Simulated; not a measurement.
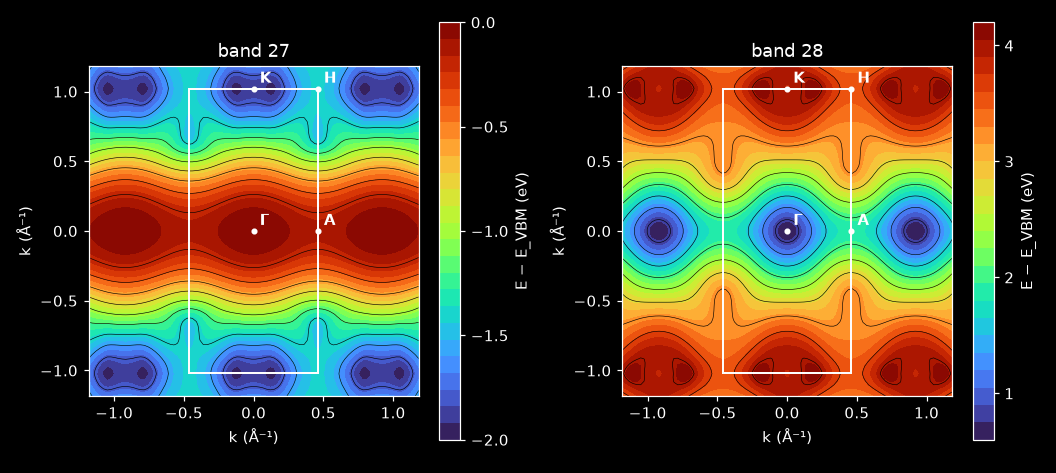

Two bands of ZnCdSeS (P3m1) over the plane through Γ, A and K: the highest mostly filled and the lowest mostly empty one.

These are results of DFT PBE, scalar-relativistic, plane waves, PAW; levels and slopes on a dense k mesh at the converged density, not measurements. No spin polarisation. The levels come from a k mesh of 24×24×14 points. Unrelaxed database geometry. The cell comes from a database of computed structures, not from a measurement.

Question: Give both levels and their distance at the named points.

Answer:
| point | lower band (eV) | upper band (eV) | distance (eV) |
| --- | --- | --- | --- |
| Γ | 0.00 | 0.58 | 0.58 |
| A | −0.14 | 1.87 | 2.00 |
| K | −1.88 | 3.89 | 5.78 |
| H | −1.42 | 3.52 | 4.94 |

Question: Where are the band edges of the whole zone?

Answer: The valence band has one maximum at Γ, two bands meeting there, with masses of 0.092 and 1.39 mₑ along x, 0.092 and 1.39 mₑ along y and 2.50 mₑ along z; the conduction band has one minimum at Γ, principal masses 0.093, 0.093 and 0.11 mₑ. The gap is direct, 0.58 eV at this level of theory, which underestimates gaps and can reorder valleys that lie close.

Spin-orbit coupling, left out here, can change the gap, its kind, the place of the band edges and the masses, since the compound holds Cd and Se.

Cost: the run behind this (4 atoms in its input) took 3.1 min (wall time) on one thread of Arm Neoverse V2, with a peak memory of 1.3 GiB. Command: `dft run input.yaml --threads 1 --pin off --max-ram 3072MiB --backend cpu --events-out ev --progress --plain --runs-dir out`. The host was shared with other jobs. The program was a development build.
